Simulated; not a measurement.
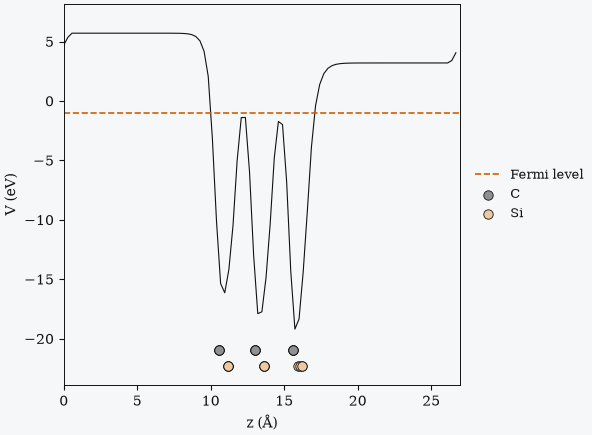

Plane-averaged electrostatic potential energy of an electron across the slab; circles at the bottom mark the heights of the atoms.

System: a (111) slab cut from SiC (F-43m), ended by Si above and C below, 24 atoms in the cell, the slab at its places in the relaxed adsorbed structure.

Level of theory: DFT PBE+D3(BJ), scalar-relativistic, plane waves, PAW, no spin polarisation, 3×3×1 k mesh, 420 eV cutoff.

**Read off the work function of each face.**

The work function is 4.20 eV at the right face and 6.71 eV at the left.

**Do the two faces differ, and what does that say about the slab's dipole?**

The vacuum level is 2.51 eV higher at the left than at the right, so the slab carries a dipole along its normal; the ramp in the vacuum, at or near the edge of the plot, is the dipole correction that keeps each side flat.

**How thick are slab and vacuum?**

The outermost atoms are 5.7 Å apart, which leaves 21.3 Å of vacuum in a cell 27.0 Å high.

The atoms aren't at rest in this cell (largest force 3.2 eV/Å), so the relaxed material can differ.

The PBE+D3(BJ) single point behind this (24 atoms in its input) took 28 s of wall time on 2 threads of Arm Neoverse V2, with a peak memory of 1.1 GiB. Command: `dft run input.yaml --threads 2 --pin off --max-ram 6144MiB --backend cpu --events-out ev --progress --plain --runs-dir out`. The host was shared, and the program was a development build.
